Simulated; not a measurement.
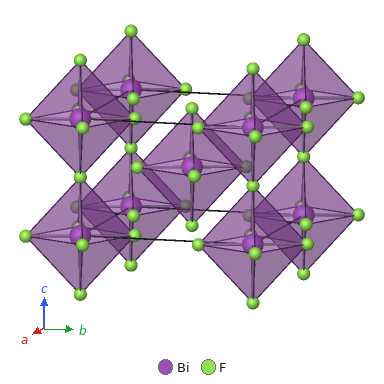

System: BiF₅, space group I4/m (No. 87). The picture shows the conventional cell.

Starting cell:
```yaml
crystal:
  lattice:
    - [-3.23968, 3.23968, 2.13777]
    - [3.23968, -3.23968, 2.13777]
    - [3.23968, 3.23968, -2.13777]
  atoms:
    - { symbol: Bi, position: [0.00000, 0.00000, 0.00000] }
    - { symbol: F, position: [0.90195, 0.28714, 0.18909] }
    - { symbol: F, position: [0.71286, 0.90195, 0.61480] }
    - { symbol: F, position: [0.09805, 0.71286, 0.81091] }
    - { symbol: F, position: [0.28714, 0.09805, 0.38520] }
    - { symbol: F, position: [0.50000, 0.50000, 0.00000] }
```

Method: third-order Birch-Murnaghan fit to density functional energies at scaled volumes of the given relaxed cell, shape and atoms relaxed at each volume (as far as symmetry leaves them free); energies count from the fitted minimum; plane waves with PAW datasets, Γ-centred k mesh. Level: r2SCAN, no spin polarisation.

wave cutoff 500 eV; k mesh 6×6×6; occupations Gaussian; smearing width 0.02 eV.

Describe the result: the energy above the minimum against volume. The volume takes the values 14.060, 14.509, 14.958, 15.407, 15.855 Å³/atom.

A third-order Birch–Murnaghan fit gives V0 = 14.97 Å³/atom, B0 = 13 GPa. The energy above the minimum is 2.9 meV/atom at volume 14.060 Å³/atom and 1.7 meV/atom at 15.855 Å³/atom; the lowest computed point is at volume 14.958 Å³/atom (0.0 meV/atom), and no other minimum shows.

| volume (Å³/atom) | energy above the minimum (meV/atom) |
| --- | --- |
| 14.060 | 2.9 |
| 14.509 | 0.7 |
| 14.958 | 0.0 |
| 15.407 | 0.5 |
| 15.855 | 1.7 |

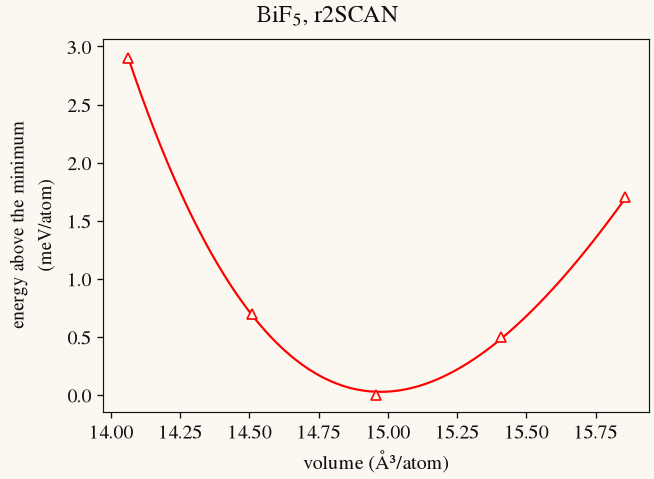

Keep in mind: pressure derivative unusual.

Wall-clock times with 6 atoms in the input, where recorded: r2SCAN fixed-volume relaxation (4 runs), 50 to 60 s each; r2SCAN cell relaxation, 63 s. They ran on one thread (processor not recorded). The times give a sense of scale, and aren't a controlled comparison. The program was a development build.
